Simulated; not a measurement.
**Energy of SiO2 along a strain of the cell**

System: SiO2 (P4₂/mnm, 6 atoms in the cell).
Method: DFT LDA, scalar-relativistic, plane waves, PAW, PAW set soft_1, no spin polarisation.

The 6 runs differ only in the geometry, by a strain of the cell at fixed fractional positions. Against run 4, the strain is εxx = 0.25 η, εyy = 0.25 η and εzz = η. The structure derives from a Materials Project entry.

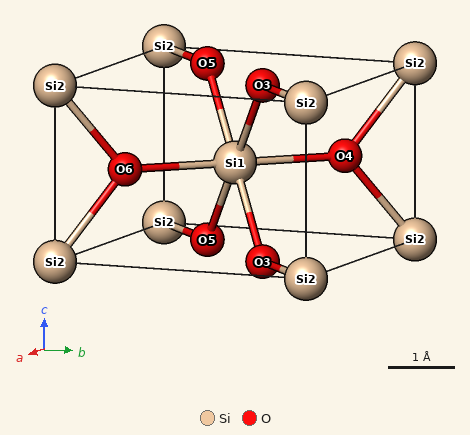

Figure 1. The structure of run 4 (ball-and-stick view of the cell of the calculation, seen slightly off an axis; atoms are numbered from 1 in the order of the input).

## Input of run 4
```yaml
crystal:
  lattice:
    - [4.1801, 0.0, 0.0]
    - [0.0, 4.1801, 0.0]
    - [0.0, 0.0, 2.7252]
  atoms:
    - { symbol: Si, position: [0.5, 0.5, 0.5] }
    - { symbol: Si, position: [0.0, 0.0, 0.0] }
    - { symbol: O, position: [0.6944252994, 0.6944252994, 0.0] }
    - { symbol: O, position: [0.1944252994, 0.8055747006, 0.5] }
    - { symbol: O, position: [0.3055747006, 0.3055747006, 0.0] }
    - { symbol: O, position: [0.8055747006, 0.1944252994, 0.5] }
basis:
  ecutwfc: 520.0
kpoints:
  mp_grid: { grid: [6, 6, 8] }
hamiltonian:
  xc: lda
  pseudopotentials: { kind: paw, paw: { folder: soft_1 } }
scf:
  occupations: { method: gaussian, width: 0.05 }
output:
  forces: true
  stress: true
  eigenvalues: true
```

Command:
```bash
dft run input.yaml --threads 2 --pin off --max-ram 4096MiB --backend cpu --events-out ev --progress --plain --runs-dir out
```

Run 3 differs from it as follows:
```diff
-    - [4.1801, 0.0, 0.0]
-    - [0.0, 4.1801, 0.0]
-    - [0.0, 0.0, 2.7252]
+    - [4.1302, 0.0, 0.0]
+    - [0.0, 4.1302, 0.0]
+    - [0.0, 0.0, 2.5974]
```

## Results, with one run withheld

| run | strain parameter η (%) | free energy per atom, from the lowest run given (meV) | pressure (GPa) | gap on the mesh (eV) |
| --- | --- | --- | --- | --- |
| 1 | −14.0621 | 459.32 | 103.44 | 8.93 |
| 2 | −9.3755 | 138.27 | 51.27 | 7.85 |
| 3 | −4.6899 | ? | ? | ? |
| 4 | 0.0000 | 0.00 | −11.87 | 5.11 |
| 5 | 4.6856 | 96.78 | −29.81 | 3.82 |
| 6 | 9.3755 | 263.67 | −41.76 | 2.67 |

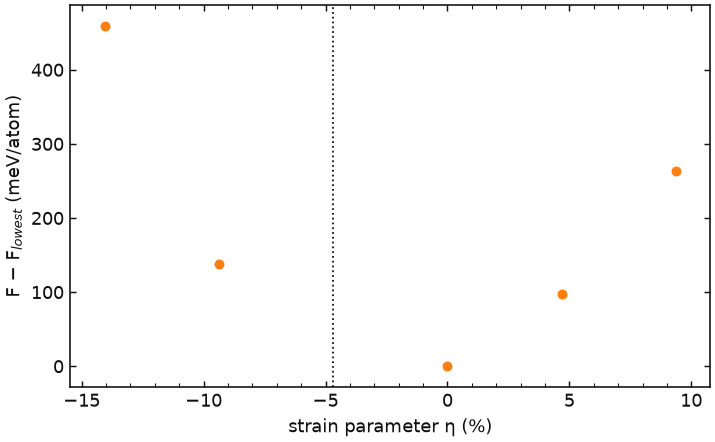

Figure 2. Free energy per atom of the runs given; the dotted line marks run 3.

What should run 3 give?

A cubic polynomial in the coordinate, fitted to the 5 runs given, misses them by at most 2.10 meV per atom. With x = η + 1.8753, it reads F = −16.227 + 2.7548 x + 2.664 x² − 0.062454 x³ (meV per atom). At run 3 it gives −1.48 meV per atom, and the run itself gives 1.51. The fit has its minimum at η = −2.3833 %. The gap on the mesh goes, without turning, from 8.93 eV in run 1 to 2.67 eV in run 6; run 3 has 6.56 eV. These are gaps of this functional on this mesh, which can miss the band edges; they aren't the measured gap.

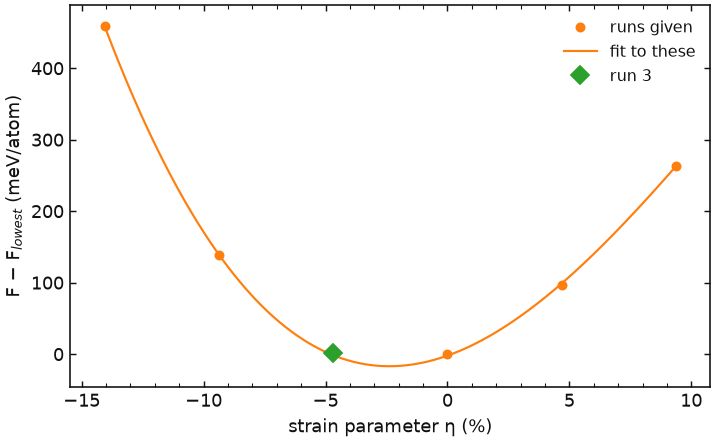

Figure 3. The fit and the withheld run.

## Output, shortened to warnings, some set-up lines, iterations and results (run 3)
```
Warning: [file] the record states the generating functional pbe (its physics header spells it `PBE`), which answers neither for hamiltonian.xc's functional nor for the lda family's — results may be inconsistent (PPs are generated against a specific XC)
Warning: [file] the record states the generating functional pbe (its physics header spells it `PBE`), which answers neither for hamiltonian.xc's functional nor for the lda family's — results may be inconsistent (PPs are generated against a specific XC)
Basis set: ecut = 520 eV, 1177 PW (Γ)
Symmetry: 16 space group operations
k-points: 50 of 288
Initial density: superposition of atomic densities (chi_scale 0.1, normalization cell, long waves kept (reshape's long-wave potential 0.00 eV rms))
[...]
SCF iter   1: F=—  HF=-3447.616840 eV  |F-HF|=—  |Δ(HF+E_count)|=         —  Δρ=1.48e-1  dr2=7.49e0  ethr=3.10e-3  ⟨swp⟩=6.1  Hψ=6036  notcnv=0
SCF iter   2: F=—  HF=-3445.537263 eV  |F-HF|=—  |Δ(HF+E_count)|=    2.08e0  Δρ=6.29e-2  dr2=6.37e-1  ethr=3.10e-3  ⟨swp⟩=3.1  Hψ=2749  notcnv=0  defer=87
SCF iter   3: F=—  HF=-3445.377922 eV  |F-HF|=—  |Δ(HF+E_count)|=   1.59e-1  Δρ=2.22e-2  dr2=7.80e-2  ethr=1.99e-3  ⟨swp⟩=2.2  Hψ=1980  notcnv=0  defer=86
SCF iter   4: F=—  HF=-3445.380639 eV  |F-HF|=—  |Δ(HF+E_count)|=   2.72e-3  Δρ=2.02e-3  dr2=6.24e-4  ethr=2.44e-4  ⟨swp⟩=2.0  Hψ=1381  notcnv=0  defer=86
SCF iter   5: F=—  HF=-3445.380864 eV  |F-HF|=—  |Δ(HF+E_count)|=   2.25e-4  Δρ=2.44e-4  dr2=9.15e-6  ethr=1.95e-6  ⟨swp⟩=2.7  Hψ=1882  notcnv=0  defer=36
SCF iter   6: F=—  HF=-3445.380870 eV  |F-HF|=—  |Δ(HF+E_count)|=   6.43e-6  Δρ=3.34e-5  dr2=2.06e-7  ethr=2.86e-8  ⟨swp⟩=2.0  Hψ=1762  notcnv=0  defer=36
SCF iter   7: F=-3445.380870 eV  HF=-3445.380870 eV  |F-HF|=8.98e-9  |Δ(HF+E_count)|=   1.12e-8  Δρ=7.77e-6  dr2=1.28e-8  ethr=3.13e-10  ⟨swp⟩=9.2  Hψ=5292  notcnv=0
SCF 1 converged in 7 iterations: F = -3445.380870 eV  dr2 = 1.28e-8
SCF converged after 7 iterations
Free energy (F): -3445.380870 eV
Harris-Foulkes:  -3445.380870 eV  (|F-HF|=8.98e-9)
Internal energy: -3445.380870 eV  (E = F + TS)
E sigma→0 (E₀):  -3445.380870 eV
Fermi energy:    14.320769 eV
--- Per-component energies (eV) ---
  E_band       = 74.326549
  E_kinetic    = 790.966671
  E_local      = -1173.991340  (includes V_loc(G=0)·N_el)
  E_nonlocal   = 263.069132
  E_hartree    = 426.901188
  E_xc         = -402.071991
  E_vxc        = -469.704023  (∫ρ·V_xc dr)
  E_paw        = -1583.332914  (= ΣΔE_a)
  E_vpaw       = -189.821071  (= ΣTr[D̂ρ^β])
  E_aug_tail   = 0.000927  (compensation charges beyond the density's cutoff)
  E_ewald      = -1767.478891
  E_core_change = 0.556347  (= ΣΔE_core)
  E_smearing   = -0.000000  (= −TS)
  E_closure    = -0.000000  (closes the sum)
  Σ components = -3445.380870   (vs F -3445.380870, Δ=0.00e0)
--- Forces (eV/Å), atoms counted from 1 ---
  atom   1  Si     0.00000000     0.00000000     0.00000000
  atom   2  Si     0.00000000    -0.00000000     0.00000000
  atom   3  O      0.12312020     0.12312020     0.00000000
  atom   4  O      0.12312020    -0.12312020     0.00000000
  atom   5  O     -0.12312020    -0.12312020     0.00000000
  atom   6  O     -0.12312020     0.12312020     0.00000000
  max |Σ_I F_I| component: 0.00e0 eV/Å
--- Stress (GPa, compression-positive) ---
       10.065501       0.000000       0.000000
        0.000000      10.065501       0.000000
        0.000000       0.000000      22.486935
  P = ⅓ Tr σ = 14.2060 GPa (142.060 kbar)
```

The program warns: the PAW datasets were made with another functional.

Timing: 6 timed runs behind this (LDA single point; inputs of 6 atoms) took 3.1 to 4.4 s of wall time each (median 3.5 s), on 2 threads of Arm Neoverse N1. The hosts were shared, so the times are rough. The program was a development build.
